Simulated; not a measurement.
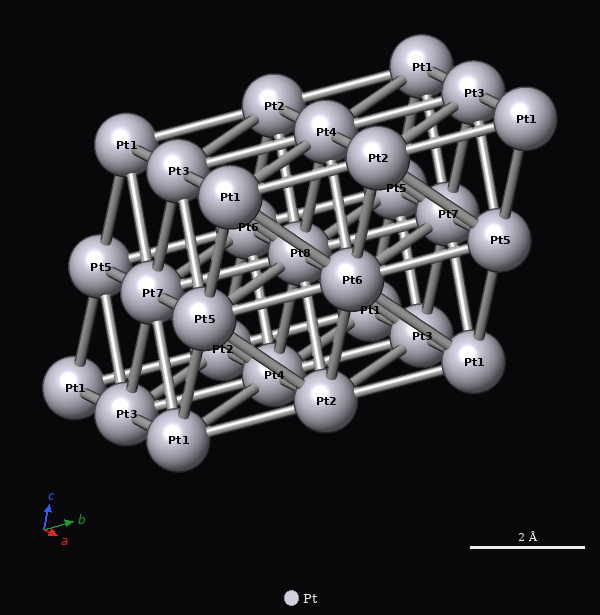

Fig. 1: The structure as given in the input (ball-and-stick view of the cell of the calculation, seen slightly off an axis; atoms are numbered from 1 in the order of the input). An atom can appear more than once, as a periodic image. Near neighbours in the periodic cell (some may lie outside the picture): Pt has 12 Pt at 2.79 Å.

# Run report: Pt, geometry relaxation

Pt (Fm-3m, 8 atoms in the cell), computed with DFT r2SCAN, scalar-relativistic, plane waves, PAW, no spin polarisation.

The structure derives from a Materials Project entry. It belongs to a series of runs on one base structure; here: 8 of 8 Au sites taken by Pt, cell and atoms relaxed. Figures and captions count atoms from 1; the log counts them from 0 in places.

### Output
```
Engine: dft, aarch64-unknown-linux-gnu
Pseudopotentials: kind: paw
Pseudopotential: Pt, paw, valence charge 18, recommended cutoff 500 eV (meta_gga), Pt.paw
Functional definition: r2SCAN
  parameter k0 = 0.174
  parameter k1 = 0.065
  parameter a1 = 4.9479
  exchange = r2scan_x(k0 = k0, k1 = k1, a1 = a1)
  correlation = r2scan_c
Crystal: 8 atoms, lattice volume = 122.346 Å³
Basis set: ecut = 500 eV, 3119 PW (Γ), exchange–correlation on 180×180×180 points (64 copies of the dense FFT grid, shifted against one another)
Bands: 87, of which v1, the nominal top of the filled ones, is band 72 counted from 1 (71 counted from 0)
Symmetry: 384 space group operations
Space group: Fm-3m (ITA 225), of the structure as read, at distance tolerance 5.0e-5 Å
k-points: 29 of 512
Non-local potential: Pt, projectors of the file, l = 0: 3, l = 1: 2, l = 2: 2, l = 3: 1
PAW form: soft (Blöchl's): semilocal exchange-correlation on the pseudo side does not see the compensation charge
PAW frozen core: Pt, regenerated for the run's functional (the file was generated under x = pbe(κ = 0.804, μ = 0.2195149727645171), c = pbe(β = 0.06672455060314922))
PAW one-centre angular grid: Pt, 590 points (default); XC on 160 Gauss nodes
Initial density: superposition of atomic densities (neutral atoms: chi_scale 0, normalization atom), corrected by the library's trained network
Initial wavefunctions: pseudopotential atomic-orbital guess
Functional: x = r2scan, c = r2scan; τ floored in thin density (d = 2e-4 eV/Å³)
SCF iter   1: F=—  HF=-100294.272377 eV  |F-HF|=—  |Δ(HF+E_count)|=         —  Δρ=1.32e-2  dr2=1.59e-1  dr2_τ=8.96e-2  ethr=1.77e-3  ⟨swp⟩=5.4  Hψ=8594  notcnv=0  defer=45
preconditioner: auto → Kerker (q_TF=auto, 2.803 Å⁻¹)  [metal: Δε(μ)=0.013 eV  Ē_g=9.185 eV  σ=0.100 eV  W_gap=0.07  n_scr=58 (ndim 8)  ℏωp=30.0 eV  f_vac=0.000  D(μ)=18.03/eV (n_scr^D=282)]
SCF iter   2: F=—  HF=-100294.311061 eV  |F-HF|=—  |Δ(HF+E_count)|=   3.87e-2  Δρ=6.36e-3  dr2=2.98e-2  dr2_τ=4.88e-3  ethr=1.10e-4  ⟨swp⟩=2.0  Hψ=3911  notcnv=0  defer=90
SCF iter   3: F=—  HF=-100294.313902 eV  |F-HF|=—  |Δ(HF+E_count)|=   2.84e-3  Δρ=1.68e-3  dr2=2.00e-3  dr2_τ=9.26e-5  ethr=2.07e-5  ⟨swp⟩=2.0  Hψ=3390  notcnv=0  defer=90
SCF iter   4: F=—  HF=-100294.314922 eV  |F-HF|=—  |Δ(HF+E_count)|=   1.02e-3  Δρ=3.84e-4  dr2=1.17e-4  dr2_τ=1.01e-5  ethr=1.39e-6  ⟨swp⟩=2.0  Hψ=3457  notcnv=0  defer=90
SCF iter   5: F=—  HF=-100294.315065 eV  |F-HF|=—  |Δ(HF+E_count)|=   1.42e-4  Δρ=1.15e-4  dr2=1.42e-5  dr2_τ=8.12e-7  ethr=8.16e-8  ⟨swp⟩=2.6  Hψ=4486  notcnv=0  defer=90
SCF iter   6: F=—  HF=-100294.315348 eV  |F-HF|=—  |Δ(HF+E_count)|=   2.83e-4  Δρ=2.32e-5  dr2=5.12e-7  dr2_τ=1.03e-7  ethr=9.86e-9  ⟨swp⟩=2.0  Hψ=3529  notcnv=0  defer=90
SCF iter   7: F=-100294.315348 eV  HF=-100294.315348 eV  |F-HF|=5.54e-9  |Δ(HF+E_count)|=   2.45e-7  Δρ=7.98e-6  dr2=6.63e-8  dr2_τ=2.28e-9  ethr=6.94e-11  ⟨swp⟩=8.6  Hψ=9624  notcnv=0
SCF 1 converged in 7 iterations: F = -100294.315348 eV  dr2 = 6.63e-8
  greatest PAW one-centre occupation: 1.000 electrons in one spin orbital (limit 2), on the Pt atom at site 7 (counted from 0), in its partial waves of l = 0
relax step   1: F+E_penalty+E_count = -100294.31534796 eV  Δ(F+E_penalty+E_count) = +0.000e0 eV  max|allowed force component| = 5.838e-29 eV/Å  Δτ_max = 0.0000 Å  P = -0.117 GPa  Ω = 122.346 Å³  (7 SCF iters, dr2 threshold 1.00e-7 eV, accepted)
Initial density: handed on by an earlier stage of this run
Initial wavefunctions: pseudopotential atomic-orbital guess (no wavefunctions were taken with the density)
iter 1 solved again at ethr=2.32e-8 eV; its pass at ethr=3.10e-3 eV (dr2=3.34e-5 eV) is discarded
SCF iter   1: F=—  HF=-100294.315120 eV  |F-HF|=—  |Δ(HF+E_count)|=         —  Δρ=8.08e-6  dr2=6.84e-8  dr2_τ=2.57e-9  ethr=2.32e-8  ⟨swp⟩=4.7  Hψ=16614  notcnv=0
preconditioner: auto → Kerker (q_TF=auto, 2.803 Å⁻¹)  [metal: Δε(μ)=0.018 eV  Ē_g=9.142 eV  σ=0.100 eV  W_gap=0.10  n_scr=58 (ndim 8)  ℏωp=30.0 eV  f_vac=0.000  D(μ)=17.72/eV (n_scr^D=282)]
SCF iter   2: F=—  HF=-100294.315348 eV  |F-HF|=—  |Δ(HF+E_count)|=   2.28e-4  Δρ=4.72e-6  dr2=2.08e-8  dr2_τ=1.21e-9  ethr=4.75e-11  ⟨swp⟩=2.1  Hψ=3670  notcnv=0
SCF iter   3: F=—  HF=-100294.315348 eV  |F-HF|=—  |Δ(HF+E_count)|=   1.74e-8  Δρ=1.59e-6  dr2=2.28e-9  dr2_τ=1.35e-10  ethr=1.45e-11  ⟨swp⟩=2.0  Hψ=3664  notcnv=0
SCF iter   4: F=-100294.315348 eV  HF=-100294.315348 eV  |F-HF|=2.91e-11  |Δ(HF+E_count)|=   3.16e-9  Δρ=2.76e-7  dr2=1.03e-10  dr2_τ=8.89e-12  ethr=1.00e-12  ⟨swp⟩=5.2  Hψ=8769  notcnv=0
SCF 2 converged in 4 iterations: F = -100294.315348 eV  dr2 = 1.03e-10
relax step   2: F+E_penalty+E_count = -100294.31534798 eV  Δ(F+E_penalty+E_count) = -2.225e-8 eV  max|allowed force component| = 5.092e-29 eV/Å  Δτ_max = 0.0000 Å  P = -0.117 GPa  Ω = 122.346 Å³  stress off target by 1.17e-1 GPa  SCF on the basis re-selected at this cell (its energy is not comparable with the rows above)  (4 SCF iters)
```

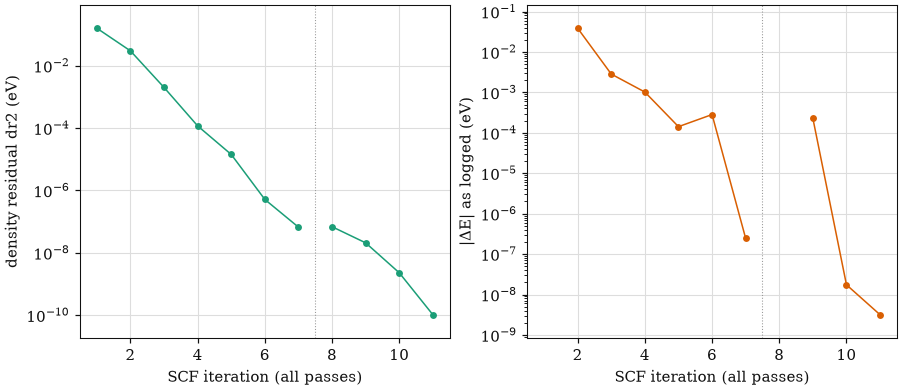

Fig. 2: Convergence of the self-consistent field: density residual dr2 and size of the energy change against the SCF iteration. The dotted lines part the SCF passes of the relaxation: geometry steps, rejected trials and re-solves on a re-selected basis. The passes take 7 and 4 iterations.

```
basis re-selected at this cell: Δ(F+E_penalty+E_count) = -2.225e-8 eV, ΔP = +0.000 GPa vs the last step (what re-selecting the basis moved, of the pressure what is left beyond the Pulay correction that the steps carried, after the strain that the cell walked since its last selection, with what the two solves' SCF thresholds leave and, on support functions, any second-order correction that the steps lacked; it is no measure of the basis error at this ecutwfc). This SCF's stress stands 1.17e-1 GPa from its target on what of the cell is left free (relax.cell.stress_tol is 1.50e-1 GPa) and its largest allowed force component is 5.09e-29 eV/Å (relax.f_tol is 1.50e-2 eV/Å): within both
SCF converged after 4 iterations
Free energy (F): -100294.315348 eV
Harris-Foulkes:  -100294.315348 eV  (|F-HF|=2.91e-11)
Internal energy: -100294.226761 eV  (E = F + TS)
E sigma→0 (E₀):  -100294.271055 eV
Entropy (-TS):   -0.088587 eV (-11.073 meV/atom)
Fermi energy:    22.670393 eV
--- Per-component energies (eV) ---
  E_band       = -1229.981481
  E_kinetic    = 5102.648692
  E_local      = -11871.856462  (includes V_loc(G=0)·N_el)
  E_nonlocal   = 1615.945956
  E_hartree    = 4416.440806
  E_xc         = -2001.556405
  E_vxc        = -2701.157098  (∫ρ·V_xc dr)
  E_paw        = -75838.823330  (= ΣΔE_a)
  E_vpaw       = -2380.991367  (= ΣTr[D̂ρ^β])
  E_aug_tail   = 0.001214  (compensation charges beyond the density's cutoff)
  E_vtau       = 172.547050  (kinetic-family band-sum trace: ∫τ·v_τ [+ j·A + Jᵃ·Aᵃ] dr)
  E_ewald      = -21715.175277
  E_core_change = -1.851956  (= ΣΔE_core)
  E_smearing   = -0.088587  (= −TS)
  E_closure    = 0.000000  (closes the sum)
  Σ components = -100294.315348   (vs F -100294.315348, Δ=0.00e0)
--- Forces (eV/Å), atoms counted from 1 ---
  atom   1  Pt     0.00000000     0.00000000     0.00000000
  atom   2  Pt     0.00000000    -0.00000000     0.00000000
  atom   3  Pt    -0.00000000    -0.00000000     0.00000000
  atom   4  Pt     0.00000000     0.00000000    -0.00000000
  atom   5  Pt     0.00000000    -0.00000000     0.00000000
  atom   6  Pt     0.00000000    -0.00000000     0.00000000
  atom   7  Pt    -0.00000000    -0.00000000    -0.00000000
  atom   8  Pt     0.00000000    -0.00000000    -0.00000000
  max |Σ_I F_I| component: 1.85e-28 eV/Å
--- Stress (GPa, compression-positive) ---
       -0.117291      -0.000000       0.000000
       -0.000000      -0.117291       0.000000
       -0.000000      -0.000000      -0.117291
  P = ⅓ Tr σ = -0.1173 GPa (-1.173 kbar)
--- Band table (eV; the first three rows and the last of 29) ---
  k-point 0: bands = ["-77.8152", "-77.7798", "-77.7798", "-77.7798", "-77.7798", "-77.7681", "-77.7681", "-77.7681", "-31.6807", "-31.6807", "-31.6807", "-31.6807", "-31.6559", "-31.6559", "-31.6559", "-31.3794", "-31.3794", "-31.3794", "-31.3794", "-31.3794", "-31.3794", "-31.2673", "-31.2673", "-31.2673", "-31.2673", "-31.2673", "-31.2673", "-31.2673", "-31.2673", "-31.1965", "-31.1965", "-31.1965", "12.3848", "15.2762", "15.2762", "15.2762", "15.2762", "15.5564", "15.5564", "15.5564", "15.9805", "15.9805", "15.9805", "18.7639", "18.7639", "18.7639", "18.7639", "18.7639", "18.7639", "18.7639", "18.7639", "18.8605", "18.8605", "18.8605", "20.9745", "20.9745", "22.4780", "22.4780", "22.4780", "22.4780", "22.6321", "22.6321", "22.6321", "22.7162", "22.7162", "22.7162", "22.7162", "22.7162", "22.7162", "22.7162", "22.7162", "23.2043", "23.2043", "23.2043", "23.2043", "23.2043", "23.2043", "24.6908", "24.6908", "24.6908", "28.7692", "28.7692", "28.7692", "28.7692", "31.9188", "31.9188", "31.9188"]
  k-point 1: bands = ["-77.8139", "-77.7812", "-77.7794", "-77.7794", "-77.7794", "-77.7686", "-77.7686", "-77.7686", "-31.6730", "-31.6730", "-31.6730", "-31.6627", "-31.6467", "-31.6467", "-31.6467", "-31.3856", "-31.3856", "-31.3856", "-31.3752", "-31.3752", "-31.3752", "-31.2787", "-31.2787", "-31.2787", "-31.2716", "-31.2716", "-31.2716", "-31.2646", "-31.2646", "-31.2154", "-31.1992", "-31.1992", "12.5473", "15.2795", "15.4054", "15.4054", "15.4054", "15.6548", "15.6548", "15.6548", "16.0719", "16.0719", "16.0719", "18.6643", "18.6643", "18.6643", "18.7902", "18.8071", "18.8071", "18.8780", "18.8780", "18.8780", "18.9244", "18.9244", "20.9401", "20.9401", "21.3592", "21.3592", "21.3592", "21.7330", "22.4412", "22.4412", "22.4412", "22.4815", "22.4815", "22.4815", "22.5678", "22.5678", "22.7255", "22.7255", "22.7255", "23.1123", "23.1123", "23.1123", "23.7906", "23.7906", "23.7906", "25.1773", "25.1773", "25.1773", "28.8509", "28.8509", "28.8509", "29.7558", "32.0276", "32.0276", "32.0276"]
  k-point 2: bands = ["-77.8100", "-77.7850", "-77.7781", "-77.7781", "-77.7781", "-77.7698", "-77.7698", "-77.7698", "-31.6516", "-31.6516", "-31.6516", "-31.6235", "-31.6235", "-31.6235", "-31.6113", "-31.4002", "-31.4002", "-31.4002", "-31.3631", "-31.3631", "-31.3631", "-31.3104", "-31.3104", "-31.3104", "-31.2838", "-31.2838", "-31.2838", "-31.2690", "-31.2570", "-31.2570", "-31.2070", "-31.2070", "13.0149", "15.2449", "15.7588", "15.7588", "15.7588", "15.9087", "15.9087", "15.9087", "16.3642", "16.3642", "16.3642", "18.4081", "18.4081", "18.4081", "18.6189", "18.9268", "18.9268", "19.0833", "19.0833", "19.2134", "19.2134", "19.2134", "20.1915", "20.1915", "20.1915", "20.3289", "20.8775", "20.8775", "21.1655", "21.1655", "21.1655", "21.9712", "21.9712", "21.9712", "22.1732", "22.1732", "22.7526", "22.7526", "22.7526", "22.9909", "22.9909", "22.9909", "24.8095", "24.8095", "24.8095", "25.7119", "25.7119", "25.7119", "29.1332", "29.1332", "29.1332", "31.8920", "31.9696", "31.9696", "31.9696"]
  k-point 28: bands = ["-77.7882", "-77.7882", "-77.7882", "-77.7882", "-77.7715", "-77.7715", "-77.7715", "-77.7715", "-31.5471", "-31.5471", "-31.5471", "-31.5471", "-31.4853", "-31.4853", "-31.4853", "-31.4853", "-31.4844", "-31.4844", "-31.4844", "-31.4844", "-31.3287", "-31.3287", "-31.3287", "-31.3287", "-31.3224", "-31.3224", "-31.3224", "-31.3224", "-31.2633", "-31.2633", "-31.2633", "-31.2633", "15.7989", "15.7989", "15.7989", "15.7989", "17.3645", "17.3645", "17.3645", "17.3645", "17.5263", "17.5263", "17.5263", "17.5263", "17.7281", "17.7281", "17.7281", "17.7281", "18.1326", "18.1326", "18.1326", "18.1326", "18.8264", "18.8264", "18.8264", "18.8264", "20.5546", "20.5546", "20.5546", "20.5546", "20.5968", "20.5968", "20.5968", "20.5968", "20.6803", "20.6803", "20.6803", "20.6803", "22.2413", "22.2413", "22.2413", "22.2413", "22.7061", "22.7061", "22.7061", "22.7061", "27.0262", "27.0262", "27.0262", "27.0262", "32.6125", "32.6125", "32.6125", "32.6125", "32.9896", "32.9896", "32.9896"]
--- Relaxed structure (1 steps of the walk, 1 accepted, 1 SCFs on fresh bases) ---
  F+E_penalty+E_count = -100294.31534798 eV   max|allowed force component| = 5.092e-29 eV/Å   (the final SCF, on the basis selected at the relaxed cell)
  cell:  # Å, volume = 122.3458 Å³
    - [3.9402133448, 0.0, 3.9402133448]
    - [3.9402133448, 3.9402133448, 0.0]
    - [0.0, 3.9402133448, 3.9402133448]
  atoms:
    - { symbol: Pt, position: [0.0, 0.0, 0.0] }
    - { symbol: Pt, position: [0.0, 0.5, 0.0] }
    - { symbol: Pt, position: [0.5, 0.0, 0.0] }
    - { symbol: Pt, position: [0.5, 0.5, 0.0] }
    - { symbol: Pt, position: [0.0, 0.0, 0.5] }
    - { symbol: Pt, position: [0.0, 0.5, 0.5] }
    - { symbol: Pt, position: [0.5, 0.0, 0.5] }
    - { symbol: Pt, position: [0.5, 0.5, 0.5] }
```

### Trajectory as extended XYZ (Å, eV, eV/Å), 2 frames, from step=1 to step=2
```
8
Lattice="3.9402 0.0000 3.9402 3.9402 3.9402 0.0000 0.0000 3.9402 3.9402" Properties=species:S:1:pos:R:3:forces:R:3 step=1 energy=-100294.31535 pressure_GPa=-0.12
Pt    0.0000    0.0000    0.0000    0.0000   0.0000   0.0000
Pt    1.9701    1.9701    0.0000    0.0000   0.0000   0.0000
Pt    1.9701    0.0000    1.9701    0.0000   0.0000   0.0000
Pt    3.9402    1.9701    1.9701    0.0000   0.0000   0.0000
Pt    0.0000    1.9701    1.9701    0.0000   0.0000   0.0000
Pt    1.9701    3.9402    1.9701    0.0000   0.0000   0.0000
Pt    1.9701    1.9701    3.9402    0.0000   0.0000   0.0000
Pt    3.9402    3.9402    3.9402    0.0000   0.0000   0.0000
8
Lattice="3.9402 0.0000 3.9402 3.9402 3.9402 0.0000 0.0000 3.9402 3.9402" Properties=species:S:1:pos:R:3:forces:R:3 step=2 energy=-100294.31535 pressure_GPa=-0.12
Pt    0.0000    0.0000    0.0000    0.0000   0.0000   0.0000
Pt    1.9701    1.9701    0.0000    0.0000   0.0000   0.0000
Pt    1.9701    0.0000    1.9701    0.0000   0.0000   0.0000
Pt    3.9402    1.9701    1.9701    0.0000   0.0000   0.0000
Pt    0.0000    1.9701    1.9701    0.0000   0.0000   0.0000
Pt    1.9701    3.9402    1.9701    0.0000   0.0000   0.0000
Pt    1.9701    1.9701    3.9402    0.0000   0.0000   0.0000
Pt    3.9402    3.9402    3.9402    0.0000   0.0000   0.0000
```

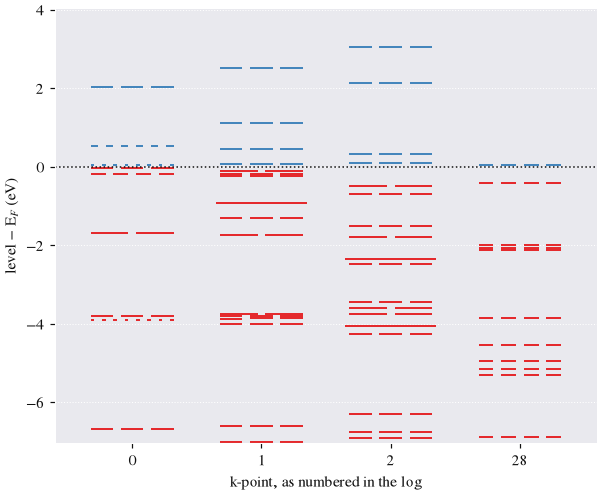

Fig. 3: Kohn–Sham levels near the Fermi level (dotted) at the few k-points that the log prints; levels within 0.02 eV of each other stand side by side. The system is metallic on the full mesh.

The run was set up as follows.

### Input
```yaml
crystal:
  lattice:
    - [3.9402133448, 0.0, 3.9402133448]
    - [3.9402133448, 3.9402133448, 0.0]
    - [0.0, 3.9402133448, 3.9402133448]
  atoms:
    - { symbol: Pt, position: [0.0, 0.0, 0.0] }
    - { symbol: Pt, position: [0.0, 0.5, 0.0] }
    - { symbol: Pt, position: [0.5, 0.0, 0.0] }
    - { symbol: Pt, position: [0.5, 0.5, 0.0] }
    - { symbol: Pt, position: [0.0, 0.0, 0.5] }
    - { symbol: Pt, position: [0.0, 0.5, 0.5] }
    - { symbol: Pt, position: [0.5, 0.0, 0.5] }
    - { symbol: Pt, position: [0.5, 0.5, 0.5] }
basis:
  ecutwfc: 500
kpoints:
  mp_grid: { grid: [8, 8, 8] }
hamiltonian:
  xc: r2scan
scf:
  occupations: { method: gaussian, width: 0.1 }
output:
  forces: true
  stress: true
  eigenvalues: true
relax:
  adjacent_minimum: "off"
  f_tol: 0.015
  max_steps: 60
  cell: { stress_tol: 0.15 }
```

Launch command:
```bash
dft run input.yaml --threads 1 --pin off --max-ram 2560MiB --backend cpu --events-out ev --progress --plain --runs-dir out
```

### Results in brief

```tsv
quantity	value
outcome	converged
space group (tolerance 0.01 Å)	Fm-3m (225)
electrons treated	144
free energy	−100294.3153 eV
Fermi energy	22.670 eV
gap on the k-point mesh	none (metallic)
pressure	−0.12 GPa
final volume	122.35 Å³
largest force (length of the vector) at the end	under 0.001 eV/Å
final cell	a = 5.572 Å, b = 5.572 Å, c = 5.572 Å, α = 60.00°, β = 60.00°, γ = 60.00°
hardware	1 thread of Arm Neoverse V2, 24 GiB of memory available, shared host
wall time	81 s
peak memory	0.91 GiB
```

### Notes

Spin–orbit coupling is left out, which matters for Pt.
